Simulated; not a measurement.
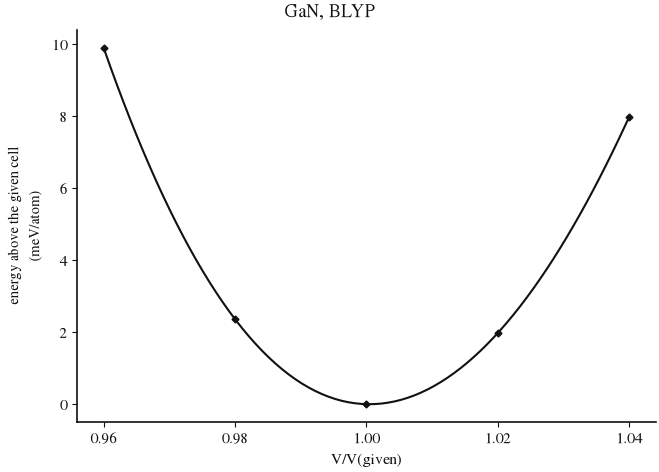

The plot gives the computed energy above the given cell against V/V(given) for GaN, space group Fm-3m (No. 225).

The given structure:
```yaml
crystal:
  lattice:
    - [0.00000, 2.16290, 2.16290]
    - [2.16290, 0.00000, 2.16290]
    - [2.16290, 2.16290, 0.00000]
  atoms:
    - { symbol: Ga, position: [0.50000, 0.50000, 0.50000] }
    - { symbol: N, position: [0.00000, 0.00000, 0.00000] }
```

Method: plane-wave density functional theory, PAW datasets, Gaussian smearing 0.05 eV: equation of state, the given zero-pressure cell scaled in volume with shape and atoms relaxed (as far as symmetry leaves them free). Level: BLYP, no spin polarisation. The state reached is without moments.

- exact exchange fraction: 0
- fraction rule: fixed
- exchange screening: 0 1/Å
- wave cutoff: 420 eV
- k mesh: 10×10×10

V(given) is 10.12 Å³/atom.

From this curve and the settings, what does the calculation give for the pressure at the same points?

The pressure falls from 8.19 GPa at V/V(given) 0.96 to −6.24 GPa at 1.04, and changes sign near 1.00.

```tsv
V/V(given)	pressure (GPa)
0.96	8.19
0.98	3.86
1.00	0.08
1.02	-3.17
1.04	-6.24
```

Caveats: a gap on the mesh alone may be smaller or close between its points.

Run times: 5 of the runs behind this (BLYP single point; inputs of 2 atoms) took 0.43 to 0.47 s of wall time each (median 0.44 s), on 4 threads of Arm Neoverse V2. Launch command: `dft run input.yaml --threads 4 --pin off --max-ram 8192MiB --backend cpu --events-out ev --progress --plain --runs-dir out`. The hosts were shared, so the times are rough. The program was a development build.
